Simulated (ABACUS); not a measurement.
# Bi2Te3 (Tellurobismuthite) (R-3m) in ABACUS: further runs

Runs on Bi2Te3 (Tellurobismuthite). Level: PBE. Tasks: equation of state.

Everything below comes from runs of ABACUS 3.10.1. Logs are shortened: lines on timing, memory, paths and dates and some standing lists are left out, and cuts for length are marked.

### 1 The structure

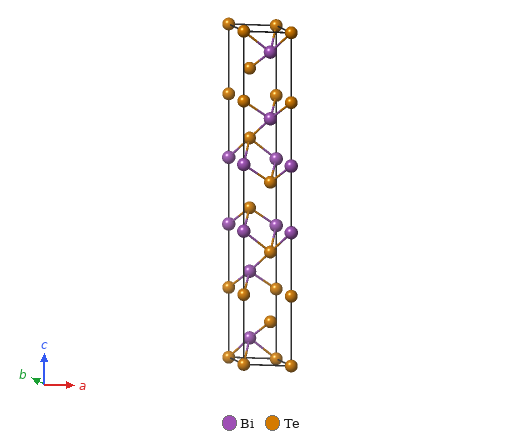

The structure, seen slightly off an axis (bismuth purple, tellurium orange).

### 2 Equation of state, PBE, 31.84 Å³/atom (volume scaled by 0.94)

File INPUT:

```
INPUT_PARAMETERS
suffix              Bi2Te3
calculation         scf
basis_type          lcao
pseudo_dir          ./
orbital_dir         ./
symmetry            1
dft_functional      pbe
ecutwfc             100
pseudo_rcut         7
nspin               1
nbands              45
ks_solver           genelpa
smearing_method     fd
smearing_sigma      0.00367493
scf_thr             1e-07
scf_nmax            100
mixing_type         broyden
mixing_beta         0.7
cal_force           1
cal_stress          1
out_mul             1
```

File STRU:

```
ATOMIC_SPECIES
Bi 208.9804 Bi.upf
Te 127.6000 Te.upf

NUMERICAL_ORBITAL
Bi_confined-atom_8au_1s1p1d.orb
Te_confined-atom_8au_1s1p1d.orb

LATTICE_CONSTANT
1.8897261246

LATTICE_VECTORS
2.1482323364 1.2402825177 9.9581458525
-2.1482323364 1.2402825177 9.9581458525
0.0000000000 -2.4805650355 9.9581458525

ATOMIC_POSITIONS
Direct

Bi
0.0
2
0.6000000000 0.6000000000 0.6000000000 1 1 1
0.4000000000 0.4000000000 0.4000000000 1 1 1

Te
0.0
3
0.7905000000 0.7905000000 0.7905000000 1 1 1
0.2095000000 0.2095000000 0.2095000000 1 1 1
0.0000000000 0.0000000000 0.0000000000 1 1 1
```

File KPT:

```
K_POINTS
0
Gamma
5 5 5 0 0 0
```

Potentials or basis: PseudoDojo NC SR 0.4.1 PBE standard, SZ LCAO (the cutoffs set its grid).

Command:

```sh
> OMP_NUM_THREADS=1 mpirun -np 4 abacus > log
```

running log:

```text
ABACUS v3.10.1

               Atomic-orbital Based Ab-initio Computation at UStc

 ------------------------------------------------------------------------------------

 READING GENERAL INFORMATION
                           global_out_dir = OUT.Bi2Te3/
                           global_in_card = INPUT
                               pseudo_dir = ./
                              orbital_dir = ./
                                    DSIZE = 4
                                    GSIZE = 1
[... 5 lines left out ...]

 READING ATOM TYPE 1
                               atom label = Bi
                      L=0, number of zeta = 1
                      L=1, number of zeta = 1
                      L=2, number of zeta = 1
             number of atom for this type = 2

 READING ATOM TYPE 2
                               atom label = Te
                      L=0, number of zeta = 1
                      L=1, number of zeta = 1
                      L=2, number of zeta = 1
             number of atom for this type = 3

                        TOTAL ATOM NUMBER = 5
DIRECT COORDINATES
    atom                   x                   y                   z     mag                  vx                  vy                  vz
taud_Bi1            0.6000000000        0.6000000000        0.6000000000  0.0000        0.0000000000        0.0000000000        0.0000000000
taud_Bi2            0.4000000000        0.4000000000        0.4000000000  0.0000        0.0000000000        0.0000000000        0.0000000000
taud_Te1            0.7905000000        0.7905000000        0.7905000000  0.0000        0.0000000000        0.0000000000        0.0000000000
taud_Te2            0.2095000000        0.2095000000        0.2095000000  0.0000        0.0000000000        0.0000000000        0.0000000000
taud_Te3            0.0000000000        0.0000000000        0.0000000000  0.0000        0.0000000000        0.0000000000        0.0000000000

                          Volume (Bohr^3) = 1074.31
                             Volume (A^3) = 159.196

 Lattice vectors: (Cartesian coordinate: in unit of a_0)
             +2.14823            +1.24028            +9.95815
             -2.14823            +1.24028            +9.95815
                   +0            -2.48057            +9.95815
 Reciprocal vectors: (Cartesian coordinate: in unit of 2 pi/a_0)
            +0.232749           +0.134378          +0.0334734
            -0.232749           +0.134378          +0.0334734
                   +0           -0.268756          +0.0334734
 The esolver type has been set to : ksdft_lcao

                PAO radial cut off (Bohr) = 7

 Read in pseudopotential file is Bi.upf
                     pseudopotential type = NC
          exchange-correlation functional = PBE
                 nonlocal core correction = 1
                        valence electrons = 15
                                     lmax = 2
                           number of zeta = 3
                     number of projectors = 6
                           L of projector = 0
[... 5 lines left out ...]
                PAO radial cut off (Bohr) = 7

 Read in pseudopotential file is Te.upf
                     pseudopotential type = NC
          exchange-correlation functional = PBE
                 nonlocal core correction = 1
                        valence electrons = 16
                                     lmax = 2
                           number of zeta = 3
                     number of projectors = 6
                           L of projector = 0
                           L of projector = 0
                           L of projector = 1
                           L of projector = 1
                           L of projector = 2
                           L of projector = 2
     initial pseudo atomic orbital number = 45

 SETUP THE ELECTRONS NUMBER
            electron number of element Bi = 15
      total electron number of element Bi = 30
            electron number of element Te = 16
      total electron number of element Te = 48
            AUTOSET number of electrons:  = 78
                           occupied bands = 39
                                   NLOCAL = 45
                                   NBANDS = 45
                                   NBANDS = 45
                                   NLOCAL = 45

%%%%%%%%%%%%%%%%%%%%%%%%%%%%%%%%%%%%%%%%%%%%%%%%%%%%%%%%%%%%%%%%%%%%%%%%%%%%%%%%%%%%%%%%%%%%%%%%%%%%%%%%%%
 Warning: the number of valence electrons in pseudopotential > 5 for Bi: [Xe] 4f14 5d10 6s2 6p3
 Warning: the number of valence electrons in pseudopotential > 6 for Te: [Kr] 4d10 5s2 5p4
 Pseudopotentials with additional electrons can yield (more) accurate outcomes, but may be less efficient.
 If you're confident that your chosen pseudopotential is appropriate, you can safely ignore this warning.
%%%%%%%%%%%%%%%%%%%%%%%%%%%%%%%%%%%%%%%%%%%%%%%%%%%%%%%%%%%%%%%%%%%%%%%%%%%%%%%%%%%%%%%%%%%%%%%%%%%%%%%%%%

[... 90 lines left out ...]
                                    ibrav = 7
                       right hand lattice = 1
                        ROTATION MATRICES = 12
                               nkstot_ibz = 19
K-POINTS REDUCTION ACCORDING TO SYMMETRY
     IBZ    DIRECT_X    DIRECT_Y    DIRECT_Z  WEIGHT  ibz2bz
       1  0.00000000  0.00000000  0.00000000  0.0080       0
       2  0.20000000  0.00000000  0.00000000  0.0480       1
       3  0.40000000  0.00000000  0.00000000  0.0480       2
       4  0.20000000  0.20000000  0.00000000  0.0480       6
       5  0.40000000  0.20000000  0.00000000  0.0960       7
       6 -0.20000000  0.40000000  0.00000000  0.0960       8
[... 11 lines left out ...]
      18  0.40000000  0.40000000  0.40000000  0.0160      62
      19 -0.40000000  0.40000000  0.40000000  0.0480      63

                               nkstot now = 19
[... K-POINTS DIRECT COORDINATES: 19 rows ...]

           k-point number in this process = 19
       minimum distributed K point number = 19
[... stars of the k points ...]

[... K-POINTS CARTESIAN COORDINATES: 19 rows ...]

[... K-POINTS DIRECT COORDINATES: 19 rows ...]

 SETUP PLANE WAVES FOR WAVE FUNCTIONS
     energy cutoff for wavefunc (unit:Ry) = 100
              fft grid for wave functions = [ 125, 125, 125 ]
                    number of plane waves = 22301
                         number of sticks = 1405

 PARALLEL PW FOR WAVE FUNCTIONS
     PROC   COLUMNS(POT)             PW
        1            351           5575
        2            351           5575
        3            352           5576
        4            351           5575
 --------------- sum -------------------
        4           1405          22301

 SET NONLOCAL PSEUDOPOTENTIAL PROJECTORS
 SET NONLOCAL PSEUDOPOTENTIAL PROJECTORS
 max number of nonlocal projetors among all species is 6

 -------------------------------------------
 SELF-CONSISTENT
 -------------------------------------------

 SETUP SEARCHING RADIUS FOR PROGRAM TO SEARCH ADJACENT ATOMS
                  longest orb rcut (Bohr) = 8
   longest nonlocal projector rcut (Bohr) = 2.54
                     search radius (Bohr) = 21.1
              searching radius is (Bohr)) = 21.1
         searching radius unit is (Bohr)) = 1.89
                         PeriodicBoundary = 1
                        Radius(unit:lat0) = 11.2
                                   glayer = [ 5, 5, 5 ]
                             glayer_minus = [ 4, 4, 4 ]

Find the coordinate range of the input atom(unit:lat0).
                                  min_tau = [ -17.2, -19.8, -119 ]
                                  max_tau = [ 17.2, 19.8, 143 ]
                                BoxNumber = [ 9, 9, 9 ]

 SETUP EXTENDED REAL SPACE GRID FOR GRID INTEGRATION
                          real space grid = [ 125, 125, 125 ]
                 big cell numbers in grid = [ 25, 25, 25 ]
             meshcell numbers in big cell = [ 5, 5, 5 ]
                        extended fft grid = [ 29, 29, 29 ]
                dimension of extened grid = [ 84, 84, 84 ]
                            UnitCellTotal = 125
              Atom number in sub-FFT-grid = 5
    Local orbitals number in sub-FFT-grid = 45
                                ParaV.nnr = 11887
                                 init_chg = atomic

 LCAO ALGORITHM --------------- ION=   1  ELEC=   1--------------------------------

 Density error is 0.0322540508744
----------------------------------------------------------
     Energy           Rydberg                 eV
----------------------------------------------------------
 E_KohnSham     -957.1592623642      -13022.8198616300
 E_Harris       -955.8059149296      -13004.4066251463
 E_Fermi        0.8184901641         11.1361299893
----------------------------------------------------------
[... 91 lines left out ...]
 Density error is 9.3450341032e-08
----------------------------------------------------------
     Energy           Rydberg                 eV
----------------------------------------------------------
 E_KohnSham     -957.2041584853      -13023.4307046946
 E_KS(sigma->0) -957.2041311145      -13023.4303322963
 E_Harris       -957.2041616549      -13023.4307478195
 E_band         -64.9301648570       -883.4202141340
 E_one_elec     -373.9569866214      -5087.9458249608
 E_Hartree      224.9855842055       3061.0859130542
 E_xc           -234.8493356223      -3195.2891359770
 E_Ewald        -573.3833657056      -7801.2809120144
 E_entropy(-TS) -0.0000547415        -0.0007447966
 E_descf        0.0000000000         0.0000000000
 E_exx          0.0000000000         0.0000000000
 E_Fermi        0.8269757289         11.2515820201
----------------------------------------------------------

 charge density convergence is achieved
 final etot is -13023.430705 eV
 EFERMI = 11.25158202 eV

 STATE ENERGY(eV) AND OCCUPATIONS    NSPIN == 1
 1/19 kpoint (Cartesian) = 0.0000 0.0000 0.0000 (4544 pws)
       1       -25.8405      0.0160000
       2       -25.8405      0.0160000
       3       -25.8306      0.0160000
       4       -25.8306      0.0160000
       5       -25.8235      0.0160000
       6       -25.8234      0.0160000
[... 272 lines left out ...]
      44        14.5946    1.76217e-30
      45        15.1672    1.87324e-35

[... levels at 13 further k points ...]

 correction force for each atom along direction 1 is 1.95818e-14
 correction force for each atom along direction 2 is -1.16429e-14
 correction force for each atom along direction 3 is -2.79274e-14
------------------------------------------------------------------------------------------
 TOTAL-FORCE (eV/Angstrom)
------------------------------------------------------------------------------------------
                       Bi1         0.0000000000         0.0000000000         0.6770808753
                       Bi2         0.0000000000         0.0000000000        -0.6770808753
                       Te1         0.0000000000         0.0000000000         1.3768292636
                       Te2         0.0000000000         0.0000000000        -1.3768292636
                       Te3         0.0000000000         0.0000000000         0.0000000000
------------------------------------------------------------------------------------------

----------------------------------------------------------------
 TOTAL-STRESS (KBAR)
----------------------------------------------------------------
       124.8573078346        -0.0000000000        -0.0000000000
         0.0000000000       124.8573078284         0.0000000004
        -0.0000000000         0.0000000004       126.0484913974
----------------------------------------------------------------
 TOTAL-PRESSURE: 125.254369 KBAR

 --------------------------------------------
 !FINAL_ETOT_IS -13023.4307046946087212 eV
 --------------------------------------------
```

It took 14 s on 4 MPI ranks of AMD EPYC 9R45 (Zen 5), shared host; peak memory 1.1 GiB.

These settings aren't checked as converged: the numbers below hold their error.

What came out:

```yaml
Free_energy: -13023.4307 eV
Pressure: 12.5 GPa
Largest_force: 1.377 eV/Å
Band_gap_on_the_k_mesh: 0.20 eV, direct
Mulliken_charges: Bi +0.26; Te -0.12, -0.28 e
```

Caveat: the atomic orbitals were generated for these runs and aren't a published set; Mulliken charges move with the basis; spin-orbit coupling is left out, which as a rule narrows the gap of such compounds by several tenths of an eV; an odd mesh through Γ misses points on the zone boundary, where band edges often lie; the basis of atomic orbitals isn't converged, which shifts pressures, moduli and gaps; forces of over 1 eV/Å show positions far from the minimum, so gaps and moduli don't describe the material at rest.

### 3 Equation of state, PBE, 33.19 Å³/atom (volume scaled by 0.98)

INPUT is that of step 2.

STRU: that of step 2 with these lines changed.

```diff
@@ -12,5 +12,5 @@
 LATTICE_VECTORS
-2.1482323364 1.2402825177 9.9581458525
--2.1482323364 1.2402825177 9.9581458525
-0.0000000000 -2.4805650355 9.9581458525
+2.1782814357 1.2576313732 10.0974386602
+-2.1782814357 1.2576313732 10.0974386602
+0.0000000000 -2.5152627466 10.0974386602
```

KPT is that of step 2.

Potentials or basis: PseudoDojo NC SR 0.4.1 PBE standard, SZ LCAO (the cutoffs set its grid).

Command:

```sh
> OMP_NUM_THREADS=1 mpirun -np 4 abacus > log
```

Run time: 14 s. Hardware: 4 MPI ranks of AMD EPYC 9R45 (Zen 5), shared host; peak memory 1 GiB.

The run converged, but some of its settings lie outside the range that counts as converged, so its numbers aren't taken as properties of the crystal.

Results:

```yaml
Free_energy: -13023.8784 eV
Pressure: 8.8 GPa
Largest_force: 1.007 eV/Å
Band_gap_on_the_k_mesh: 0.21 eV, direct
Mulliken_charges: Bi +0.27; Te -0.12, -0.29 e
```

Caveat: the atomic orbitals were generated for these runs and aren't a published set; Mulliken charges move with the basis; spin-orbit coupling is left out, which as a rule narrows the gap of such compounds by several tenths of an eV; an odd mesh through Γ misses points on the zone boundary, where band edges often lie; the basis of atomic orbitals isn't converged, which shifts pressures, moduli and gaps; forces of over 1 eV/Å show positions far from the minimum, so gaps and moduli don't describe the material at rest.

### 4 Equation of state, PBE, 34.55 Å³/atom (volume scaled by 1.02)

INPUT is that of step 3.

STRU: that of step 3 with these lines changed.

```diff
@@ -12,5 +12,5 @@
 LATTICE_VECTORS
-2.1782814357 1.2576313732 10.0974386602
--2.1782814357 1.2576313732 10.0974386602
-0.0000000000 -2.5152627466 10.0974386602
+2.2075236021 1.2745143459 10.2329909245
+-2.2075236021 1.2745143459 10.2329909245
+0.0000000000 -2.5490286918 10.2329909245
```

KPT is that of step 3.

Command:

```sh
> OMP_NUM_THREADS=1 mpirun -np 4 abacus > log
```

Wall time 14 s (4 MPI ranks of AMD EPYC 9R45 (Zen 5), shared host); peak memory 1 GiB.

The run converged, but some of its settings lie outside the range that counts as converged, so its numbers aren't taken as properties of the crystal.

Results:

* Free energy: -13024.1831 eV
* Pressure: 5.7 GPa
* Largest force: 0.683 eV/Å
* Band gap on the k mesh: 0.21 eV, direct
* Mulliken charges: Bi +0.27; Te -0.12, -0.30 e

Caveat: the atomic orbitals were generated for these runs and aren't a published set; Mulliken charges move with the basis; spin-orbit coupling is left out, which as a rule narrows the gap of such compounds by several tenths of an eV; an odd mesh through Γ misses points on the zone boundary, where band edges often lie; the basis of atomic orbitals isn't converged, which shifts pressures, moduli and gaps.

### 5 Equation of state, PBE, 35.90 Å³/atom (volume scaled by 1.06)

INPUT is that of step 4.

STRU: that of step 4 with these lines changed.

```diff
@@ -12,5 +12,5 @@
 LATTICE_VECTORS
-2.2075236021 1.2745143459 10.2329909245
--2.2075236021 1.2745143459 10.2329909245
-0.0000000000 -2.5490286918 10.2329909245
+2.2360109196 1.2909615063 10.3650440818
+-2.2360109196 1.2909615063 10.3650440818
+0.0000000000 -2.5819230127 10.3650440818
```

KPT is that of step 4.

Command:

```sh
> OMP_NUM_THREADS=1 mpirun -np 4 abacus > log
```

Run time: 16 s. Hardware: 4 MPI ranks of AMD EPYC 9R45 (Zen 5), shared host; peak memory 1.2 GiB.

The run converged, but some of its settings lie outside the range that counts as converged, so its numbers aren't taken as properties of the crystal.

What came out:

| Property | Result |
| --- | --- |
| Free energy | -13024.3711 eV |
| Pressure | 3.2 GPa |
| Largest force | 0.399 eV/Å |
| Band gap on the k mesh | 0.22 eV, direct |
| Mulliken charges | Bi +0.28; Te -0.13, -0.30 e |

Caveat: the atomic orbitals were generated for these runs and aren't a published set; Mulliken charges move with the basis; spin-orbit coupling is left out, which as a rule narrows the gap of such compounds by several tenths of an eV; an odd mesh through Γ misses points on the zone boundary, where band edges often lie; the basis of atomic orbitals isn't converged, which shifts pressures, moduli and gaps.

### 6 Equation of state, PBE

Potentials or basis: PseudoDojo NC SR 0.4.1 PBE standard, SZ LCAO (the cutoffs set its grid).

This step only gathers the single runs of the series.

These settings aren't checked as converged: the numbers below hold their error.

Results:

| Item | Value |
| --- | --- |
| Equilibrium volume | 38.20 Å³/atom (rough: see the caveat) |
| Bulk modulus at fixed shape and positions | 45 GPa (rough) |

Caveat: the atomic orbitals were generated for these runs and aren't a published set; the minimum lies outside the volumes run; the cell was scaled at fixed shape and fractional positions, which overstates the stiffness of a crystal with free parameters, most of all of layers and chains; spin-orbit coupling is left out, which moves the levels of the heavy elements; the basis of atomic orbitals isn't converged, which shifts pressures, moduli and gaps.
